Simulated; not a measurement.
# LuPt₃: band-structure calculation

The run: band-structure calculation of LuPt₃ (Pm-3m, 4 atoms in the cell). Method and program: DFT, LDA, all-electron LAPW, scalar-relativistic, no spin polarisation.

The structure derives from an entry of the Crystallography Open Database. Its volume is 0.96 times that of the source entry. It belongs to a series of runs on one base structure; here: volume scaled by 0.96.

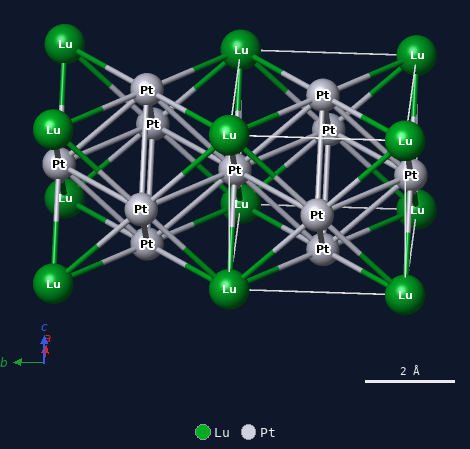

The structure as given in the input (ball-and-stick view of the cell of the calculation, repeated 1 × 2 × 1, seen at an oblique angle). An atom can appear more than once, as a periodic image.

The input:
```yaml
crystal:
  lattice:
    - [3.9725744093, 0.0, 0.0]
    - [0.0, 3.9725744093, 0.0]
    - [0.0, 0.0, 3.9725744093]
  atoms:
    - { symbol: Lu, position: [0.0, 0.0, 0.0] }
    - { symbol: Pt, position: [0.0, 0.5, 0.5] }
    - { symbol: Pt, position: [0.5, 0.0, 0.5] }
    - { symbol: Pt, position: [0.5, 0.5, 0.0] }
kpoints:
  mp_grid: { grid: [8, 8, 8] }
  band_path:
    path:
      - [0.0, 0.0, 0.0]
      - [0.0, 0.5, 0.0]
      - [0.5, 0.5, 0.0]
      - [0.0, 0.0, 0.0]
      - [0.5, 0.5, 0.5]
      - [0.0, 0.5, 0.0]
      - [0.5, 0.5, 0.5]
      - [0.5, 0.5, 0.0]
    npoints: 5
scf:
  occupations: { method: fermi_dirac, width: 0.03 }
hamiltonian:
  xc: lda
  pseudopotentials: { kind: all_electron, lapw: { basis_error: 0.001 } }
output:
  forces: true
  stress: true
  eigenvalues: true
```

Machine: 1 thread of Arm Neoverse V2, 24 GiB of memory available, shared host.

Launched with:
```bash
dft run input.yaml --threads 1 --pin off --max-ram 4096MiB --backend cpu --events-out ev --progress --plain --runs-dir out
```

Log:
```
LAPW: plane waves up to 8.498 Å⁻¹, error target 1.0e-3 eV per atom; small_component_spin mean_spin; Lu in spheres of 1.433 Å, 41 of its electrons in bands, Dirac shells []; Pt in spheres of 1.376 Å, 42 of its electrons in bands, Dirac shells [] (how accurate: hamiltonian.pseudopotentials.lapw.basis_error, Limitations)
Engine: dft, aarch64-unknown-linux-gnu
Pseudopotentials: kind: all_electron
Pseudopotential: Lu, LAPW, valence charge 41, lapw/all_electron/scalar/gaussian/Lu, Koelling and Harmon's equation, gaussian nucleus
Pseudopotential: Pt, LAPW, valence charge 42, lapw/all_electron/scalar/gaussian/Pt, Koelling and Harmon's equation, gaussian nucleus
Functional definition: SPW92
  exchange = slater_x
  correlation = pw_c
Crystal: 4 atoms, lattice volume = 62.693 Å³
Basis set: ecut = 275.16628934552807 eV, 619 PW (Γ), exchange–correlation at level 2
Bands: 101, of which v1, the nominal top of the filled ones, is band 84 counted from 1 (83 counted from 0)
Symmetry: 48 space group operations
Space group: Pm-3m (ITA 221), of the structure as read, at distance tolerance 4.0e-5 Å
k-points: 35 of 512
Non-local potential: Lu, projectors of the file, none
Non-local potential: Pt, projectors of the file, none
Initial density: superposition of atomic densities (chi_scale 0.1, normalization cell, long waves kept (reshape's long-wave potential 0.00 eV rms))
Initial wavefunctions: plane waves of lowest kinetic energy (no species holds an atomic orbital)
Functional: x = slater, c = lda
iter 1 solved again at ethr=1.26e-3 eV; its pass at ethr=1.00e-1 eV (dr2=2.10e0 eV) is discarded
SCF iter   1: F=—  HF=-1898048.813188 eV  |F-HF|=—  |Δ(HF+E_count)|=         —  Δρ=4.69e-2  dr2=2.10e0  ethr=1.26e-3  ⟨swp⟩=2.1  Hψ=21325  notcnv=0
preconditioner: auto → Kerker (q_TF=auto, 3.212 Å⁻¹)  [metal: Δε(μ)=0.058 eV  Ē_g=15.710 eV  σ=0.030 eV  W_gap=0.37  n_scr=32 (ndim 8)  ℏωp=34.1 eV  f_vac=0.001  D(μ)=1.62/eV (n_scr^D=6)]
SCF iter   2: F=—  HF=-1898047.132509 eV  |F-HF|=—  |Δ(HF+E_count)|=    1.68e0  Δρ=1.68e-2  dr2=2.80e-1  ethr=1.26e-3  ⟨swp⟩=2.6  Hψ=10755  notcnv=0
SCF iter   3: F=—  HF=-1898046.555918 eV  |F-HF|=—  |Δ(HF+E_count)|=   5.77e-1  Δρ=9.84e-3  dr2=6.85e-2  ethr=1.68e-4  ⟨swp⟩=2.0  Hψ=10944  notcnv=0
SCF iter   4: F=—  HF=-1898046.536183 eV  |F-HF|=—  |Δ(HF+E_count)|=         —  Δρ=4.20e-3  dr2=1.30e-2  ethr=4.10e-5  ⟨swp⟩=2.0  Hψ=10559  notcnv=0
the basis was enlarged: its passes take 1.3 MiB over the memory plan, 1 of 1 planned eigensolver slots
SCF iter   5: F=—  HF=-1898046.530293 eV  |F-HF|=—  |Δ(HF+E_count)|=   5.89e-3  Δρ=2.69e-3  dr2=6.99e-3  ethr=7.80e-6  ⟨swp⟩=2.0  Hψ=10347  notcnv=0
SCF iter   6: F=—  HF=-1898046.526820 eV  |F-HF|=—  |Δ(HF+E_count)|=   3.47e-3  Δρ=2.08e-3  dr2=4.44e-3  ethr=4.18e-6  ⟨swp⟩=2.0  Hψ=10277  notcnv=0
iter 7 solved again at ethr=5.13e-8 eV; its pass at ethr=2.66e-6 eV (dr2=8.57e-5 eV) is discarded
SCF iter   7: F=—  HF=-1898046.526103 eV  |F-HF|=—  |Δ(HF+E_count)|=   7.17e-4  Δρ=4.42e-4  dr2=8.56e-5  ethr=5.13e-8  ⟨swp⟩=2.0  Hψ=17377  notcnv=0
SCF iter   8: F=—  HF=-1898046.526071 eV  |F-HF|=—  |Δ(HF+E_count)|=   3.17e-5  Δρ=1.54e-4  dr2=1.68e-5  ethr=5.13e-8  ⟨swp⟩=2.1  Hψ=10352  notcnv=0
SCF iter   9: F=—  HF=-1898046.526066 eV  |F-HF|=—  |Δ(HF+E_count)|=   5.34e-6  Δρ=5.59e-5  dr2=1.69e-6  ethr=1.00e-8  ⟨swp⟩=2.0  Hψ=10347  notcnv=0
SCF iter  10: F=—  HF=-1898046.526066 eV  |F-HF|=—  |Δ(HF+E_count)|=   4.34e-7  Δρ=1.52e-5  dr2=1.72e-7  ethr=1.01e-9  ⟨swp⟩=2.0  Hψ=10347  notcnv=0
SCF iter  11: F=-1898046.526066 eV  HF=-1898046.526066 eV  |F-HF|=2.28e-8  |Δ(HF+E_count)|=   5.36e-9  Δρ=5.21e-6  dr2=2.99e-8  ethr=1.03e-10  ⟨swp⟩=2.0  Hψ=10347  notcnv=0
SCF 1 converged in 11 iterations: F = -1898046.526066 eV  dr2 = 2.99e-8
```

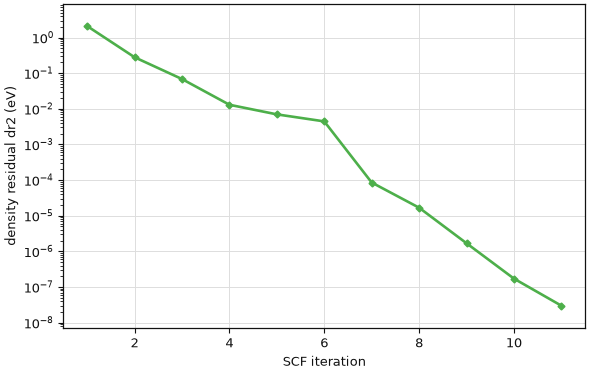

Convergence of the self-consistent field: density residual dr2 against the SCF iteration. The residual falls at every step.

```
the search or the solves at the SCF's close seem to have found levels that the self-consistency loop had missed (the run counts 1). By its estimate they hold under 1e-12 electrons; where the run keeps them, the occupations were computed again with them
NSCF: frozen V_eff on 36 k-points
SCF converged after 11 iterations
Free energy (F): -1898046.526066 eV
Harris-Foulkes:  -1898046.526066 eV  (|F-HF|=2.28e-8)
Internal energy: -1898046.514353 eV  (E = F + TS)
E sigma→0 (E₀):  -1898046.520209 eV
Entropy (-TS):   -0.011712 eV (-2.928 meV/atom)
Fermi energy:    27.412882 eV
--- Per-component energies (eV) ---
  E_band       = -13231.606561
  E_kinetic    = 2144391.043327
  E_xc         = -36215.003744
  E_electrostatic = -4006222.553936  (all electrons and nuclei)
  E_smearing   = -0.011712  (= −TS)
  E_closure    = 0.000000  (closes the sum)
  E_atoms      = -1898014.489701  (free atoms, spherical and without spin; not in F)
  Σ components = -1898046.526066   (vs F -1898046.526066, Δ=0.00e0)
  Basis errors (estimates in eV, not in F): energy 2.3e-4 per atom: plane waves 1.9e-4 (9.8e-5 summed), levels above the bands 9.0e-244, relativity 1.0e-8, radial functions 3.6e-5, core shells 1.3e-7; eigenvalues (radial functions only) 3.3e-6; not estimated: angular momenta, meshes, grids; target (lapw.basis_error) 1.0e-3; muffin-tin radii Lu 1.433 Å, Pt 1.376 Å
--- Forces (eV/Å), atoms counted from 1 ---
  atom   1  Lu    -0.00000000     0.00000000     0.00000000
  atom   2  Pt    -0.00000000     0.00000000     0.00000000
  atom   3  Pt    -0.00000000    -0.00000000     0.00000000
  atom   4  Pt    -0.00000000    -0.00000000     0.00000000
  max |Σ_I F_I| component: 7.17e-30 eV/Å
--- Stress (GPa, compression-positive) ---
        3.576636      -0.000000       0.000000
       -0.000000       3.576636       0.000000
        0.000000       0.000000       3.576636
  P = ⅓ Tr σ = 3.5766 GPa (35.766 kbar)
--- Band table (eV; the first three rows and the last of 35) ---
  k-point 0: bands = ["-323.2725", "-323.2725", "-323.2725", "-275.3039", "-275.3039", "-275.3039", "-275.3039", "-275.3039", "-275.3039", "-275.3006", "-275.3006", "-275.3006", "-275.2828", "-275.2828", "-275.2828", "-275.2417", "-275.2417", "-275.2417", "-157.7580", "-157.7580", "-157.7553", "-157.7553", "-157.7553", "-70.9479", "-70.9203", "-70.9203", "-39.5341", "-39.5341", "-39.5341", "-39.5231", "-39.5215", "-39.5215", "-39.5005", "-39.5005", "-39.5005", "-39.4998", "-39.4998", "-39.4998", "-39.4879", "-39.4879", "-39.4879", "-39.4875", "-39.4875", "-39.4875", "-39.4673", "-39.4673", "-39.4673", "-27.3537", "-25.2180", "-25.2180", "-25.2180", "-25.0438", "-25.0438", "-25.0438", "-24.9375", "-24.9375", "-24.9375", "1.8151", "1.8151", "1.8151", "18.0964", "21.0627", "21.1173", "21.1173", "21.5425", "21.5425", "21.5425", "23.7993", "23.7993", "23.7993", "23.8138", "23.8138", "23.8138", "23.8200", "24.5658", "24.5658", "24.5658", "26.3745", "26.3745", "27.3929", "27.8935", "27.8935", "27.8935", "30.2549", "30.2549", "30.2549", "31.9576", "31.9576", "35.0137", "35.0137", "35.0137", "38.2697", "38.2697", "38.2697", "38.7910", "38.7910", "40.1563", "41.0461", "41.0461", "41.0461", "41.9105"]
  k-point 1: bands = ["-323.2725", "-323.2725", "-323.2725", "-275.3039", "-275.3039", "-275.3039", "-275.3039", "-275.3039", "-275.3039", "-275.3006", "-275.3006", "-275.3006", "-275.2828", "-275.2828", "-275.2828", "-275.2417", "-275.2417", "-275.2417", "-157.7580", "-157.7580", "-157.7553", "-157.7553", "-157.7553", "-70.9470", "-70.9212", "-70.9203", "-39.5341", "-39.5341", "-39.5341", "-39.5231", "-39.5215", "-39.5215", "-39.5005", "-39.5005", "-39.5005", "-39.4999", "-39.4999", "-39.4999", "-39.4879", "-39.4879", "-39.4879", "-39.4876", "-39.4876", "-39.4876", "-39.4673", "-39.4673", "-39.4673", "-27.3551", "-25.2119", "-25.2119", "-25.2066", "-25.0455", "-25.0455", "-25.0442", "-24.9477", "-24.9420", "-24.9420", "1.7943", "1.8119", "1.8119", "18.3213", "21.1766", "21.2398", "21.2849", "21.6105", "21.6768", "21.6768", "23.7777", "23.7777", "23.7905", "23.8129", "23.8143", "23.8143", "23.8144", "24.4627", "24.6669", "24.6669", "26.2171", "26.3985", "27.2191", "27.2504", "27.2504", "27.8940", "28.9750", "30.5923", "30.5923", "31.8827", "32.4848", "34.8219", "34.8219", "34.9450", "36.4562", "38.8108", "38.8108", "39.1036", "40.1335", "40.8498", "41.1128", "41.2345", "41.2345", "42.3174"]
  k-point 2: bands = ["-323.2725", "-323.2725", "-323.2725", "-275.3039", "-275.3039", "-275.3039", "-275.3039", "-275.3039", "-275.3039", "-275.3006", "-275.3006", "-275.3006", "-275.2828", "-275.2828", "-275.2828", "-275.2417", "-275.2417", "-275.2417", "-157.7580", "-157.7580", "-157.7553", "-157.7553", "-157.7553", "-70.9444", "-70.9238", "-70.9203", "-39.5341", "-39.5341", "-39.5341", "-39.5229", "-39.5217", "-39.5215", "-39.5005", "-39.5004", "-39.5004", "-39.4999", "-39.4999", "-39.4999", "-39.4879", "-39.4879", "-39.4879", "-39.4876", "-39.4876", "-39.4876", "-39.4673", "-39.4673", "-39.4673", "-27.3585", "-25.1957", "-25.1957", "-25.1748", "-25.0510", "-25.0510", "-25.0453", "-24.9769", "-24.9528", "-24.9528", "1.7447", "1.8042", "1.8042", "18.9635", "21.4025", "21.6118", "21.7577", "21.7980", "22.0703", "22.0703", "23.7394", "23.7394", "23.7623", "23.7863", "23.8050", "23.8153", "23.8153", "24.2064", "24.8845", "24.8845", "25.7899", "26.1285", "26.1285", "26.4120", "26.7624", "27.0484", "27.8953", "30.6138", "30.6138", "31.6637", "32.5046", "34.7998", "34.9977", "35.1553", "35.1553", "38.8405", "39.2330", "39.2330", "40.3071", "42.2322", "42.2322", "42.4830", "42.8541", "43.4241"]
  k-point 34: bands = ["-323.2725", "-323.2725", "-323.2725", "-275.3039", "-275.3039", "-275.3039", "-275.3039", "-275.3039", "-275.3039", "-275.3006", "-275.3006", "-275.3006", "-275.2828", "-275.2828", "-275.2828", "-275.2417", "-275.2417", "-275.2417", "-157.7580", "-157.7580", "-157.7553", "-157.7553", "-157.7553", "-70.9294", "-70.9294", "-70.9294", "-39.5351", "-39.5351", "-39.5320", "-39.5220", "-39.5220", "-39.5220", "-39.5005", "-39.5005", "-39.5005", "-39.4998", "-39.4998", "-39.4998", "-39.4890", "-39.4890", "-39.4890", "-39.4866", "-39.4866", "-39.4866", "-39.4683", "-39.4668", "-39.4668", "-27.3495", "-25.3065", "-25.1883", "-25.1883", "-25.1883", "-24.9537", "-24.9537", "-24.9465", "-24.9465", "-24.9465", "1.7569", "1.7569", "1.7569", "20.7377", "20.7377", "20.7377", "21.4080", "23.6666", "23.6666", "23.6666", "23.7696", "23.8043", "23.8043", "23.8043", "23.8184", "23.8184", "23.8184", "24.5639", "24.5639", "24.5639", "25.1546", "25.1546", "27.0867", "27.4458", "27.4458", "27.4458", "28.4750", "28.4750", "28.4750", "30.4738", "30.4738", "30.4738", "34.2677", "34.2677", "37.7833", "38.0749", "38.0749", "38.0749", "41.3853", "41.3853", "41.3853", "41.5603", "45.7591", "45.7591"]
```

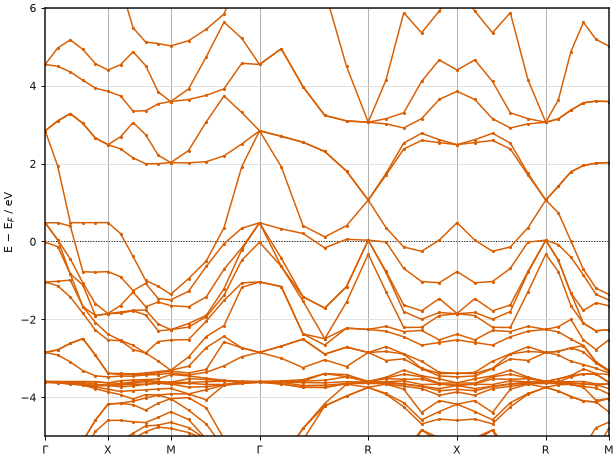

Band structure along Γ–X–M–Γ–R–X–R–M, with energies from the Fermi level. Bands cross the Fermi level: a metal at this level of theory.

Summary:

- outcome: converged
- space group (tolerance 0.01 Å): Pm-3m (221)
- electrons in bands: 167
- free energy: −1898046.5261 eV
- Fermi energy: 27.413 eV
- pressure: 3.58 GPa
- electronic character: metal
- largest force (length of the vector): under 0.001 eV/Å
- wall time: 2.2 min
- peak memory: 0.76 GiB

Remarks:

Spin–orbit coupling is left out, which matters for Pt.
